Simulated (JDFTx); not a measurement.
# Geometry relaxation, with input and output: Ir (part 1 of 2)

Ir (P6₃/mmc, 2 atoms in the cell), computed with Kohn-Sham DFT of a periodic cell, PBE, PseudoDojo-SR-PBE-0.5-stringent, no spin polarisation (JDFTx 1.7.0 (patched build)).

The structure derives from a Materials Project entry.

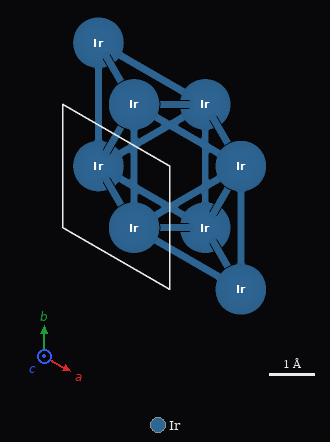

The starting structure (ball-and-stick view of the cell of the calculation, repeated 2 × 2 × 1, along the c axis). An atom can appear more than once, as a periodic image.

Input file
```
lattice \
    5.1993506861    -2.5996753431     0.0000000000 \
    0.0000000000     4.5027697773     0.0000000000 \
    0.0000000000     0.0000000000     8.4325059887
coords-type Cartesian
ion Ir    -0.0000000003     3.0018465184     2.1081264972 1
ion Ir     2.5996753433     1.5009232590     6.3243794915 1

ion-species pseudo/Ir.upf
elec-cutoff 34 272
elec-ex-corr gga-PBE
kpoint-folding 6 6 3
elec-smearing Fermi 0.0018374661
elec-n-bands 24
electronic-SCF nIterations 100 energyDiffThreshold 1e-09
electronic-minimize nIterations 30 energyDiffThreshold 1e-7
forces-output-coords Cartesian
lattice-minimize nIterations 40 energyDiffThreshold 1e-6

dump-name run.$VAR
dump End Ecomponents EigStats BandEigs Kpoints Forces Stress ElecDensity Dtot KEdensity
```

Machine: 1 thread of Arm Neoverse V2, 24 GiB of memory available, shared host.

Launched with:
```bash
jdftx -c 1 -i Ir.in -o Ir.out
```

Output
```
*************** JDFTx 1.7.0 (patched build) ***************

Input parsed successfully to the following command list (including defaults):
[... the input with its defaults ...]

---------- Setting up symmetries ----------

Found 24 point-group symmetries of the bravais lattice
Found 24 space-group symmetries with basis
Applied RMS atom displacement 3.06979e-10 bohrs to make symmetries exact.

---------- Initializing the Grid ----------
R =
[      5.19935     -2.59968            0  ]
[            0      4.50277            0  ]
[            0            0      8.43251  ]
unit cell volume = 197.417
G =
[    1.20846   0.697702         -0  ]
[          0     1.3954          0  ]
[          0         -0   0.745115  ]
Minimum fftbox size, Smin = [  40  40  64  ]
Chosen fftbox size, S = [  40  40  64  ]

---------- Initializing tighter grid for wavefunction operations ----------
R =
[      5.19935     -2.59968            0  ]
[            0      4.50277            0  ]
[            0            0      8.43251  ]
unit cell volume = 197.417
G =
[    1.20846   0.697702         -0  ]
[          0     1.3954          0  ]
[          0         -0   0.745115  ]
Minimum fftbox size, Smin = [  28  28  48  ]
Chosen fftbox size, S = [  28  28  48  ]

---------- Exchange Correlation functional ----------
Initalized PBE GGA exchange.
Initalized PBE GGA correlation.

---------- Setting up pseudopotentials ----------
Width of ionic core gaussian charges (only for fluid interactions / plotting) set to 0

Reading pseudopotential file 'pseudo/Ir.upf':
  'Ir' pseudopotential, 'PBE' functional
  Generated using ONCVPSP code by D. R. Hamann
  17 valence electrons, 4 orbitals, 8 projectors, 1001 radial grid points, with lMax = 3
    5S    l: 0   occupation:  2.0   eigenvalue: -3.600919
    5P    l: 1   occupation:  6.0   eigenvalue: -2.010143
    5D    l: 2   occupation:  7.0   eigenvalue: -0.262668
    6S    l: 0   occupation:  2.0   eigenvalue: -0.232672
  Core radius for overlap checks: 2.19 bohrs.

Initialized 1 species with 2 total atoms.

Folded 1 k-points by 6x6x3 to 108 k-points.

---------- Setting up k-points, bands, fillings ----------
Reduced to 14 k-points under symmetry.
Computing the number of bands and number of electrons
Calculating initial fillings.
nElectrons:  34.000000   nBands: 24   nStates: 14

----- Setting up reduced wavefunction bases (one per k-point) -----
average nbasis = 1869.787 , ideal nbasis = 1869.381

---------- Setting up ewald sum ----------
Optimum gaussian width for ewald sums = 2.069507 bohr.
Real space sum over 1521 unit cells with max indices [  6  6  4  ]
Reciprocal space sum over 2057 terms with max indices [  5  5  8  ]

---------- Allocating electronic variables ----------
Initializing wave functions:  linear combination of atomic orbitals
Note: number of bands (24) exceeds available atomic orbitals (20)
Ir pseudo-atom occupations:   s ( 2 0 )  p ( 6 )  d ( 9 )
	FillingsUpdate:  mu: +0.897259256  nElectrons: 34.000000
LCAOMinimize: Iter:   0  F: -212.8041185221270553  |grad|_K:  5.118e-03  alpha:  1.000e+00
	FillingsUpdate:  mu: +0.943166989  nElectrons: 34.000000
LCAOMinimize: Iter:   1  F: -212.8828220926730808  |grad|_K:  7.565e-05  alpha:  7.167e-01  linmin:  1.356e-02  cgtest: -1.388e-01
	FillingsUpdate:  mu: +0.943158034  nElectrons: 34.000000
LCAOMinimize: Iter:   2  F: -212.8828360598190841  |grad|_K:  1.366e-05  alpha:  6.290e-01  linmin: -5.658e-02  cgtest:  2.181e-01
LCAOMinimize: Encountered beta<0, resetting CG.
	FillingsUpdate:  mu: +0.943050984  nElectrons: 34.000000
LCAOMinimize: Iter:   3  F: -212.8828366543552306  |grad|_K:  2.016e-06  alpha:  7.903e-01  linmin:  2.240e-04  cgtest: -1.006e-03
	FillingsUpdate:  mu: +0.943061780  nElectrons: 34.000000
LCAOMinimize: Iter:   4  F: -212.8828366687699827  |grad|_K:  6.545e-08  alpha:  8.800e-01  linmin: -2.294e-03  cgtest:  1.732e-02
LCAOMinimize: Converged (|Delta F|<1.000000e-06 for 2 iters).

--------- Lattice Minimization ---------

-------- Electronic minimization -----------
Will mix electronic density at each iteration.
	FillingsUpdate:  mu: +0.943061780  nElectrons: 34.000000
	FillingsUpdate:  mu: +0.936050135  nElectrons: 34.000000
SCF: Cycle:  0   F: -212.967686333663409   dF: -8.485e-02   |Residual|: 1.440e-01   |deigs|: 1.683e-01
	FillingsUpdate:  mu: +0.915354171  nElectrons: 34.000000
SCF: Cycle:  1   F: -212.987388935463230   dF: -1.970e-02   |Residual|: 2.618e-02   |deigs|: 2.582e-02
	FillingsUpdate:  mu: +0.911564829  nElectrons: 34.000000
SCF: Cycle:  2   F: -212.987891767969046   dF: -5.028e-04   |Residual|: 9.295e-03   |deigs|: 4.319e-03
	FillingsUpdate:  mu: +0.911630337  nElectrons: 34.000000
SCF: Cycle:  3   F: -212.987906109971448   dF: -1.434e-05   |Residual|: 1.775e-03   |deigs|: 4.900e-04
	FillingsUpdate:  mu: +0.911506182  nElectrons: 34.000000
SCF: Cycle:  4   F: -212.987911210086423   dF: -5.100e-06   |Residual|: 3.879e-04   |deigs|: 2.009e-04
	FillingsUpdate:  mu: +0.911506069  nElectrons: 34.000000
SCF: Cycle:  5   F: -212.987912516191756   dF: -1.306e-06   |Residual|: 4.681e-05   |deigs|: 3.167e-05
	FillingsUpdate:  mu: +0.911507836  nElectrons: 34.000000
SCF: Cycle:  6   F: -212.987913315871452   dF: -7.997e-07   |Residual|: 2.664e-05   |deigs|: 2.470e-05
	FillingsUpdate:  mu: +0.911512115  nElectrons: 34.000000
SCF: Cycle:  7   F: -212.987913643319615   dF: -3.274e-07   |Residual|: 1.373e-05   |deigs|: 1.509e-05
	FillingsUpdate:  mu: +0.911514560  nElectrons: 34.000000
SCF: Cycle:  8   F: -212.987913790299586   dF: -1.470e-07   |Residual|: 5.370e-06   |deigs|: 1.997e-05
	FillingsUpdate:  mu: +0.911513974  nElectrons: 34.000000
SCF: Cycle:  9   F: -212.987913859696761   dF: -6.940e-08   |Residual|: 3.282e-06   |deigs|: 6.642e-06
	FillingsUpdate:  mu: +0.911514629  nElectrons: 34.000000
SCF: Cycle: 10   F: -212.987913895755668   dF: -3.606e-08   |Residual|: 1.314e-06   |deigs|: 4.775e-06
	FillingsUpdate:  mu: +0.911514449  nElectrons: 34.000000
SCF: Cycle: 11   F: -212.987913913687038   dF: -1.793e-08   |Residual|: 2.138e-06   |deigs|: 6.733e-06
	FillingsUpdate:  mu: +0.911514861  nElectrons: 34.000000
SCF: Cycle: 12   F: -212.987913924182180   dF: -1.050e-08   |Residual|: 4.975e-07   |deigs|: 3.057e-06
	FillingsUpdate:  mu: +0.911514804  nElectrons: 34.000000
SCF: Cycle: 13   F: -212.987913930023183   dF: -5.841e-09   |Residual|: 6.406e-07   |deigs|: 2.758e-06
	FillingsUpdate:  mu: +0.911514826  nElectrons: 34.000000
SCF: Cycle: 14   F: -212.987913933410198   dF: -3.387e-09   |Residual|: 7.837e-07   |deigs|: 3.069e-06
	FillingsUpdate:  mu: +0.911514839  nElectrons: 34.000000
SCF: Cycle: 15   F: -212.987913935306807   dF: -1.897e-09   |Residual|: 8.954e-07   |deigs|: 1.493e-06
	FillingsUpdate:  mu: +0.911514810  nElectrons: 34.000000
SCF: Cycle: 16   F: -212.987913936447569   dF: -1.141e-09   |Residual|: 1.161e-06   |deigs|: 7.187e-07
	FillingsUpdate:  mu: +0.911514831  nElectrons: 34.000000
SCF: Cycle: 17   F: -212.987913937138160   dF: -6.906e-10   |Residual|: 1.103e-06   |deigs|: 8.782e-07
	FillingsUpdate:  mu: +0.911514838  nElectrons: 34.000000
SCF: Cycle: 18   F: -212.987913937478055   dF: -3.399e-10   |Residual|: 1.046e-06   |deigs|: 5.057e-07
SCF: Converged (|Delta E|<1.000000e-09 for 2 iters).

Setting wave functions to eigenvectors of Hamiltonian
# Lattice vectors:
R =
[      5.19935     -2.59968            0  ]
[            0      4.50277            0  ]
[            0            0      8.43251  ]
unit cell volume = 197.417

# Strain tensor in Cartesian coordinates:
[            0            0            0  ]
[            0            0            0  ]
[            0            0            0  ]

# Stress tensor in Cartesian coordinates [Eh/a0^3]:
[ -6.29296e-05            0            0  ]
[            0 -6.29296e-05            0  ]
[            0            0  0.000318052  ]

# Ionic positions in cartesian coordinates:
ion Ir  -0.000000000033333   3.001846518250000   2.108126497175000 1
ion Ir   2.599675343033333   1.500923259150000   6.324379491525001 1

# Forces in Cartesian coordinates:
force Ir   0.000000000000000  -0.000000000000000   0.000000000000000 1
force Ir  -0.000000000000000  -0.000000000000000   0.000000000000000 1

# Energy components:
   Eewald =     -180.6054618267773435
       EH =       30.0542510012499733
     Eloc =     -112.0923993556628062
      Enl =       11.7891592244377623
      Exc =      -43.7029342363395514
 Exc_core =       17.3257823965407383
       KE =       64.2445782176823883
-------------------------------------
     Etot =     -212.9870245788688976
       TS =        0.0008893586091592
-------------------------------------
        F =     -212.9879139374780550

LatticeMinimize: Iter:   0  F: -212.987913937478055  |grad|_K:  1.120e-02

#--- Lowdin population analysis ---
# oxidation-state Ir +0.179 +0.179

-------- Electronic minimization -----------
Will mix electronic density at each iteration.
	FillingsUpdate:  mu: +0.911514838  nElectrons: 34.000000
	FillingsUpdate:  mu: +0.912912360  nElectrons: 34.000000
SCF: Cycle:  0   F: -212.988033485347302   dF: -6.062e-06   |Residual|: 6.846e-04   |deigs|: 2.118e-06
	FillingsUpdate:  mu: +0.912907788  nElectrons: 34.000000
SCF: Cycle:  1   F: -212.988033869081107   dF: -3.837e-07   |Residual|: 2.107e-04   |deigs|: 1.785e-05
	FillingsUpdate:  mu: +0.912909781  nElectrons: 34.000000
SCF: Cycle:  2   F: -212.988033935317048   dF: -6.624e-08   |Residual|: 4.455e-05   |deigs|: 7.289e-06
	FillingsUpdate:  mu: +0.912911311  nElectrons: 34.000000
SCF: Cycle:  3   F: -212.988033964899813   dF: -2.958e-08   |Residual|: 1.301e-05   |deigs|: 1.456e-06
	FillingsUpdate:  mu: +0.912912093  nElectrons: 34.000000
SCF: Cycle:  4   F: -212.988033975832991   dF: -1.093e-08   |Residual|: 6.056e-06   |deigs|: 8.774e-07
	FillingsUpdate:  mu: +0.912912315  nElectrons: 34.000000
SCF: Cycle:  5   F: -212.988033979580536   dF: -3.748e-09   |Residual|: 1.776e-06   |deigs|: 3.240e-07
	FillingsUpdate:  mu: +0.912912288  nElectrons: 34.000000
SCF: Cycle:  6   F: -212.988033981190142   dF: -1.610e-09   |Residual|: 8.496e-07   |deigs|: 1.652e-07
	FillingsUpdate:  mu: +0.912912309  nElectrons: 34.000000
SCF: Cycle:  7   F: -212.988033981839294   dF: -6.492e-10   |Residual|: 8.665e-07   |deigs|: 1.575e-07
	FillingsUpdate:  mu: +0.912912330  nElectrons: 34.000000
SCF: Cycle:  8   F: -212.988033982147158   dF: -3.079e-10   |Residual|: 7.086e-07   |deigs|: 6.547e-07
SCF: Converged (|Delta E|<1.000000e-09 for 2 iters).

Setting wave functions to eigenvectors of Hamiltonian
LatticeMinimize: 	Wolfe criterion not satisfied: alpha: 1  (E-E0)/|gdotd0|: -0.957402  gdotd/gdotd0: 0.912699 (taking cubic step)

-------- Electronic minimization -----------
Will mix electronic density at each iteration.
	FillingsUpdate:  mu: +0.912912330  nElectrons: 34.000000
	FillingsUpdate:  mu: +0.915741199  nElectrons: 34.000000
SCF: Cycle:  0   F: -212.988239105327068   dF: -2.444e-05   |Residual|: 1.175e-03   |deigs|: 8.331e-06
	FillingsUpdate:  mu: +0.915733354  nElectrons: 34.000000
SCF: Cycle:  1   F: -212.988239980253411   dF: -8.749e-07   |Residual|: 4.052e-04   |deigs|: 2.919e-05
	FillingsUpdate:  mu: +0.915735135  nElectrons: 34.000000
SCF: Cycle:  2   F: -212.988240170967714   dF: -1.907e-07   |Residual|: 7.984e-05   |deigs|: 1.346e-05
	FillingsUpdate:  mu: +0.915738841  nElectrons: 34.000000
SCF: Cycle:  3   F: -212.988240240996959   dF: -7.003e-08   |Residual|: 1.700e-05   |deigs|: 3.462e-06
	FillingsUpdate:  mu: +0.915738733  nElectrons: 34.000000
SCF: Cycle:  4   F: -212.988240267667436   dF: -2.667e-08   |Residual|: 9.979e-06   |deigs|: 6.861e-07
	FillingsUpdate:  mu: +0.915738949  nElectrons: 34.000000
SCF: Cycle:  5   F: -212.988240277354009   dF: -9.687e-09   |Residual|: 8.251e-06   |deigs|: 3.817e-07
	FillingsUpdate:  mu: +0.915739254  nElectrons: 34.000000
SCF: Cycle:  6   F: -212.988240281674706   dF: -4.321e-09   |Residual|: 2.004e-06   |deigs|: 5.161e-07
	FillingsUpdate:  mu: +0.915739268  nElectrons: 34.000000
SCF: Cycle:  7   F: -212.988240282740747   dF: -1.066e-09   |Residual|: 1.255e-06   |deigs|: 2.081e-07
	FillingsUpdate:  mu: +0.915739271  nElectrons: 34.000000
SCF: Cycle:  8   F: -212.988240283414143   dF: -6.734e-10   |Residual|: 1.148e-06   |deigs|: 2.863e-07
	FillingsUpdate:  mu: +0.915739316  nElectrons: 34.000000
SCF: Cycle:  9   F: -212.988240283602011   dF: -1.879e-10   |Residual|: 6.931e-07   |deigs|: 2.375e-07
SCF: Converged (|Delta E|<1.000000e-09 for 2 iters).

Setting wave functions to eigenvectors of Hamiltonian
# Lattice vectors:
R =
[      5.20507     -2.60253            0  ]
[ -6.34975e-14      4.50772            0  ]
[            0            0      8.38571  ]
unit cell volume = 196.754

# Strain tensor in Cartesian coordinates:
[   0.00109954 -1.21495e-14            0  ]
[ -1.22126e-14   0.00109954            0  ]
[            0            0  -0.00554896  ]

# Stress tensor in Cartesian coordinates [Eh/a0^3]:
[ -7.06777e-05            0            0  ]
[            0 -7.06777e-05            0  ]
[            0            0  0.000222661  ]

# Ionic positions in cartesian coordinates:
ion Ir  -0.000000000033406   3.005147164335185   2.096428596226547 1
ion Ir   2.602533786392010   1.502573582192588   6.289285788679641 1

# Forces in Cartesian coordinates:
force Ir  -0.000000000000000  -0.000000000000000  -0.000000000000000 1
force Ir   0.000000000000000  -0.000000000000000  -0.000000000000000 1

# Energy components:
   Eewald =     -180.8043201221859704
       EH =       29.9703486430938320
     Eloc =     -111.8171940981486046
      Enl =       11.7905669015559695
      Exc =      -43.7075361125226323
 Exc_core =       17.3257824864612928
       KE =       64.2549091770463434
-------------------------------------
     Etot =     -212.9874431246997801
       TS =        0.0007971589022261
-------------------------------------
        F =     -212.9882402836020105

LatticeMinimize: Iter:   1  F: -212.988240283602011  |grad|_K:  8.247e-03  alpha:  3.000e+00  linmin: -9.889e-01

#--- Lowdin population analysis ---
# oxidation-state Ir +0.179 +0.179

-------- Electronic minimization -----------
Will mix electronic density at each iteration.
	FillingsUpdate:  mu: +0.915739316  nElectrons: 34.000000
	FillingsUpdate:  mu: +0.921603873  nElectrons: 34.000000
SCF: Cycle:  0   F: -212.988598997371014   dF: -2.842e-04   |Residual|: 2.757e-03   |deigs|: 1.072e-04
	FillingsUpdate:  mu: +0.921565021  nElectrons: 34.000000
SCF: Cycle:  1   F: -212.988603721047923   dF: -4.724e-06   |Residual|: 1.210e-03   |deigs|: 5.657e-05
	FillingsUpdate:  mu: +0.921566803  nElectrons: 34.000000
SCF: Cycle:  2   F: -212.988605433935646   dF: -1.713e-06   |Residual|: 1.962e-04   |deigs|: 3.482e-05
	FillingsUpdate:  mu: +0.921573514  nElectrons: 34.000000
SCF: Cycle:  3   F: -212.988605839696987   dF: -4.058e-07   |Residual|: 5.946e-05   |deigs|: 7.416e-06
	FillingsUpdate:  mu: +0.921575415  nElectrons: 34.000000
SCF: Cycle:  4   F: -212.988606091740451   dF: -2.520e-07   |Residual|: 2.805e-05   |deigs|: 4.686e-06
	FillingsUpdate:  mu: +0.921576134  nElectrons: 34.000000
SCF: Cycle:  5   F: -212.988606150110087   dF: -5.837e-08   |Residual|: 1.938e-05   |deigs|: 1.924e-06
	FillingsUpdate:  mu: +0.921576953  nElectrons: 34.000000
SCF: Cycle:  6   F: -212.988606189785287   dF: -3.968e-08   |Residual|: 3.373e-06   |deigs|: 2.065e-06
	FillingsUpdate:  mu: +0.921576816  nElectrons: 34.000000
SCF: Cycle:  7   F: -212.988606197223362   dF: -7.438e-09   |Residual|: 3.118e-06   |deigs|: 1.435e-06
	FillingsUpdate:  mu: +0.921576926  nElectrons: 34.000000
SCF: Cycle:  8   F: -212.988606202808199   dF: -5.585e-09   |Residual|: 2.076e-06   |deigs|: 1.463e-06
	FillingsUpdate:  mu: +0.921577049  nElectrons: 34.000000
SCF: Cycle:  9   F: -212.988606204398309   dF: -1.590e-09   |Residual|: 8.633e-07   |deigs|: 1.483e-06
	FillingsUpdate:  mu: +0.921577082  nElectrons: 34.000000
SCF: Cycle: 10   F: -212.988606205448747   dF: -1.050e-09   |Residual|: 6.289e-07   |deigs|: 7.292e-06
	FillingsUpdate:  mu: +0.921577094  nElectrons: 34.000000
SCF: Cycle: 11   F: -212.988606205714234   dF: -2.655e-10   |Residual|: 6.353e-07   |deigs|: 3.677e-06
	FillingsUpdate:  mu: +0.921577039  nElectrons: 34.000000
SCF: Cycle: 12   F: -212.988606205902755   dF: -1.885e-10   |Residual|: 6.231e-07   |deigs|: 2.826e-06
SCF: Converged (|Delta E|<1.000000e-09 for 2 iters).
```
